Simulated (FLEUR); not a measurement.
# Energy of Ba2N along an even scaling of the cell

System: Ba2N (3 atoms in the cell).
Method: Kohn-Sham DFT of a periodic cell, PBE, all-electron, no spin polarisation (FLEUR MaX-R8.1 (later development tree)).

The 7 runs differ only in the geometry, by an even scaling of the cell at fixed fractional positions. The structure derives from an entry of the Crystallography Open Database.

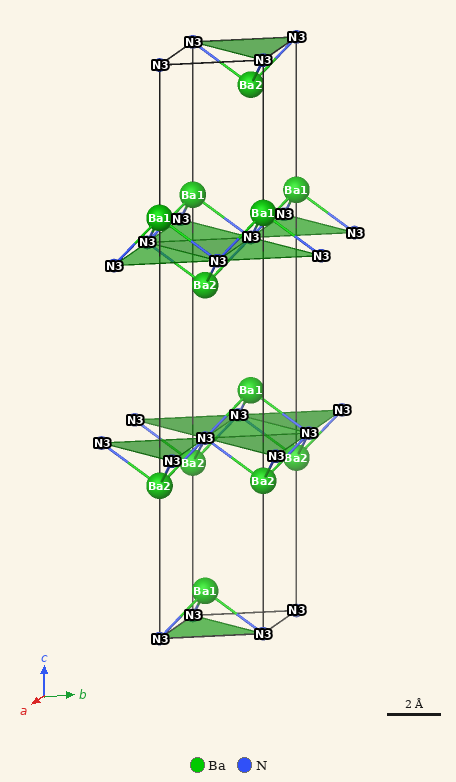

Figure 1. The structure of run 4 (polyhedral view of the cell 3 times as large as that of the calculation, set on its symmetry axes, seen slightly off an axis; polyhedra are completed across the faces of the cell; atoms are numbered from 1 in the order of the input).

### Input of run 4
```
<?xml version="1.0" encoding="UTF-8" standalone="no"?>
<fleurInput fleurInputVersion="0.39">
   <comment>
      Ba2N                                                                                                
   </comment>
   <calculationSetup>
      <cutoffs Kmax="3.8" Gmax="11.8" GmaxXC="11.8" numbands="0"/>
      <scfLoop itmax="60" minDistance="0.00001" maxIterBroyd="15" imix="Anderson" alpha="0.05" precondParam="0.0" spinf="2.0" sdNocoIR="T"/>
      <coreElectrons ctail="T" frcor="F" kcrel="0" coretail_lmax="0"/>
      <xcFunctional name="pbe" relativisticCorrections="F"/>
      <magnetism jspins="1"/>
      <soc l_soc="F" theta="0.0" phi="0.0" spav="F"/>
      <expertModes spex="0" secvar="F"/>
      <geometryOptimization l_f="T" forcealpha="1.0" forcemix="BFGS" epsdisp="0.0005" epsforce="0.0002"/>
      <ldaU l_linMix="F" mixParam="0.05" spinf="1.0"/>
   </calculationSetup>
   <cell>
      <bzIntegration valenceElectrons="45.0" mode="hist" fermiSmearingEnergy="0.00183747">
         <kPointListSelection listName="default-1"/>
         <!-- k-points included here -->
         <xi:include xmlns:xi="http://www.w3.org/2001/XInclude" href="kpts.xml"> </xi:include>
      </bzIntegration>
      <!-- symmetry operations included here -->
      <xi:include xmlns:xi="http://www.w3.org/2001/XInclude" href="sym.xml"> </xi:include>
      <bulkLattice scale="1.0">
         <bravaisMatrix>
            <row-1>    3.8068532780066997     2.1978877648556456    14.1257027813849980</row-1>
            <row-2>   -3.8068532780066997     2.1978877648556456    14.1257027813849980</row-2>
            <row-3>    0.0000000000000000    -4.3957755297112913    14.1257027813849980</row-3>
         </bravaisMatrix>
      </bulkLattice>
   </cell>
   <atomSpecies>
      <species name="Barium (Ba)" element="Ba" atomicNumber="56">
         <mtSphere radius="2.59" gridPoints="879" logIncrement="0.015"/>
         <atomicCutoffs lmax="11" lnonsphr="8"/>
         <electronConfig flipSpins="F">
            <coreConfig>(1s1/2) (2s1/2) (2p1/2) (2p3/2) (3s1/2) (3p1/2) (3p3/2) (4s1/2) (3d3/2) (3d5/2) (4p1/2) (4p3/2)</coreConfig>
            <valenceConfig>(5s1/2) (4d3/2) (4d5/2) (5p1/2) (5p3/2) (6s1/2)</valenceConfig>
         </electronConfig>
         <energyParameters s="6" p="5" d="4" f="4"/>
         <lo type="SCLO" l="0" n="5" eDeriv="0"/>
         <lo type="HELO" l="1" n="6" eDeriv="0"/>
         <lo type="HELO" l="1" n="6" eDeriv="1"/>
         <lo type="HELO" l="2" n="5" eDeriv="0"/>
         <lo type="HELO" l="2" n="5" eDeriv="1"/>
         <lo type="SCLO" l="3" n="4" eDeriv="2"/>
      </species>
      <species name="Nitrogen (N)" element="N" atomicNumber="7">
         <mtSphere radius="2.11" gridPoints="717" logIncrement="0.015"/>
         <atomicCutoffs lmax="9" lnonsphr="7"/>
         <electronConfig flipSpins="F">
            <coreConfig>(1s1/2)</coreConfig>
            <valenceConfig>(2s1/2) (2p1/2) (2p3/2)</valenceConfig>
            <stateOccupation state="(2p1/2)" spinUp="0.500000" spinDown="0.500000"/>
            <stateOccupation state="(2p3/2)" spinUp="1.000000" spinDown="1.000000"/>
         </electronConfig>
         <energyParameters s="2" p="2" d="3" f="4"/>
         <lo type="SCLO" l="0" n="2" eDeriv="2"/>
         <lo type="SCLO" l="1" n="2" eDeriv="2"/>
         <lo type="SCLO" l="2" n="3" eDeriv="2"/>
      </species>
   </atomSpecies>
   <atomGroups>
      <atomGroup species="Barium (Ba)">
         <relPos label="                   1">-.2664700000 -.2664700000 -.2664700000</relPos>
         <relPos label="                   2">.2664700000 .2664700000 .2664700000</relPos>
         <force calculate="T" relaxXYZ="TTT"/>
      </atomGroup>
      <atomGroup species="Nitrogen (N)">
         <relPos label="                   3">.0000000000 .0000000000 .0000000000</relPos>
         <force calculate="T" relaxXYZ="TTT"/>
      </atomGroup>
   </atomGroups>
   <output dos="F" band="F" slice="F">
      <checks vchk="F" cdinf="F"/>
      <bandDOS minEnergy="-.5*Htr" maxEnergy="0.5*Htr" sigma="0.015" storeEVData="T"/>
      <vacuumDOS vacdos="F" integ="F" star="F" nstars="0" locx1="0.0" locy1="0.0" locx2="0.0" locy2="0.0" nstm="0" tworkf="0.0"/>
      <unfoldingBand unfoldBand="F" supercellX="1" supercellY="1" supercellZ="1"/>
      <plotting iplot="0" polar="F">
         <plot TwoD="T" vec1="  1.0  0.0  0.0" vec2="  0.0  1.0  0.0" vec3="  0.0  0.0  1.0" zero="  0.0  0.0  0.0" file="plot"/>
      </plotting>
      <chargeDensitySlicing numkpt="0" minEigenval="0.0" maxEigenval="0.0" nnne="0" pallst="F"/>
      <specialOutput eonly="F"/>
      <moessbauerParams electricFieldGradient="T" isomerShift="T" coreHyperfine="T" valenceHyperfine="T"/>
      <magneticCircularDichroism mcd="F" energyLo="-10.0" energyUp="0.0"/>
   </output>
  <!-- We include the file relax.xml here to enable relaxations (see documentation) -->
  <xi:include xmlns:xi="http://www.w3.org/2001/XInclude" href="relax.xml"> <xi:fallback/> </xi:include>
</fleurInput>
```

Command:
```bash
inpgen -f crystal.txt -profile fastHighL; fleur_MPI
```

Run 3 has the same physical settings and fractional positions; its lattice vectors (Å) are:
```
   2.000979    1.155266    7.424831
  -2.000979    1.155266    7.424831
   0.000000   -2.310532    7.424831
```

### Results, with one run withheld

```csv
run,volume per atom (Å³),"free energy per atom, from the lowest run given (meV)"
1,32.926,12.58
2,33.627,5.32
3,34.327,?
4,35.028,0.00
5,35.729,1.45
6,36.429,5.31
7,37.130,11.42
```

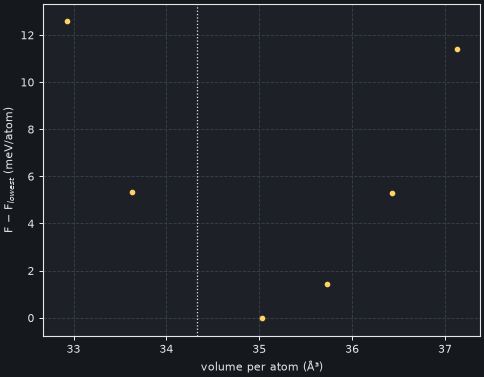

Figure 2. Free energy per atom of the runs given; the dotted line marks run 3.

Fit the runs given and predict run 3.

A cubic polynomial in V^(−2/3) (the Birch–Murnaghan form), fitted to the 6 runs given, misses them by at most 0.01 meV per atom. With x = V^(−2/3) − 0.09330 Å⁻², it reads F = 0.027434 − 308.65 x + 8.5671e+05 x² − 3.1257e+06 x³ (meV per atom). At run 3 it gives 1.22 meV per atom, and the run itself gives 1.22. The fit has its minimum at 34.988 Å³ per atom, where V d²F/dV² gives 30.4 GPa. Cell shape and fractional positions are held, so this is the stiffness under even scaling; the relaxed bulk modulus wasn't computed and can be far lower in a crystal of layers, chains or molecules like this one.

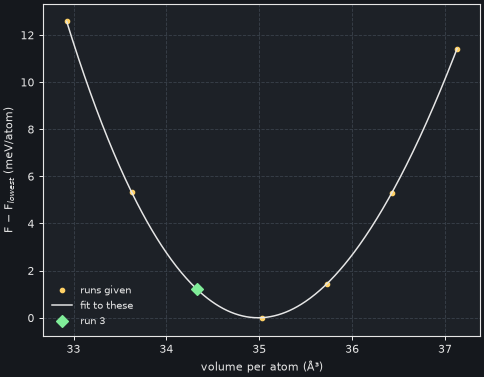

Figure 3. The fit and the withheld run.

### Output (run 3)
```
Welcome to FLEUR        (www.flapw.de)
      MaX-Release 8.1          (www.max-centre.eu)

 ========== k-point set info ==========
 Selected k-point list: default-1
 k-point list type: mesh
 8 x 8 x 8
 Number of k points: 65

 ------------Calculation Setup---------------------------
 Number of MPI-tasks      :            1
 Number of PE/node        :            1
 Number of OMP-threads    :            1
 Most efficient MPI parallelization for:
           1           5          13          65
 Additional eigenvalue parallelization possible
 Number of basis functions:          790
 Approximate size of matrices (H+S) per k-point:         0.009 GB
 --------------------------------------------------------

 Iteration:     1   Distance:      15.87983117 me/bohr^3

 Iteration:     2   Distance:      12.52410402 me/bohr^3

 Iteration:     3   Distance:       4.84478012 me/bohr^3

 Iteration:     4   Distance:       5.43016282 me/bohr^3

 Iteration:     5   Distance:       1.89026632 me/bohr^3

 Iteration:     6   Distance:       1.08801823 me/bohr^3

 Iteration:     7   Distance:       0.38917129 me/bohr^3

 Iteration:     8   Distance:       0.30719109 me/bohr^3

 Iteration:     9   Distance:       0.10187779 me/bohr^3

 Iteration:    10   Distance:       0.06255373 me/bohr^3

 Iteration:    11   Distance:       0.01833203 me/bohr^3

 Iteration:    12   Distance:       0.00906719 me/bohr^3

 Iteration:    13   Distance:       0.00680841 me/bohr^3

 Iteration:    14   Distance:       0.00071094 me/bohr^3

 Iteration:    15   Distance:       0.00069526 me/bohr^3

 Iteration:    16   Distance:       0.00054998 me/bohr^3

 Iteration:    17   Distance:       0.00038983 me/bohr^3

 Iteration:    18   Distance:       0.00012675 me/bohr^3

 Iteration:    19   Distance:       0.00005852 me/bohr^3

 Iteration:    20   Distance:       0.00003295 me/bohr^3

 Iteration:    21   Distance:       0.00002189 me/bohr^3

 Iteration:    22   Distance:       0.00000379 me/bohr^3

 ********************************************************************
 Run finished successfully
 Stop message:
   all done
 ********************************************************************
```

Notes: The cell holds an odd number of electrons but the run has no spin polarisation.

Wall-clock times with 3 atoms in the input: PBE equation of state (6 runs), 5.4 to 6.6 min each; PBE single point, 11 min. They ran on one thread of Arm Neoverse V1. This isn't a like-for-like benchmark. The hosts were shared, so the times are rough.
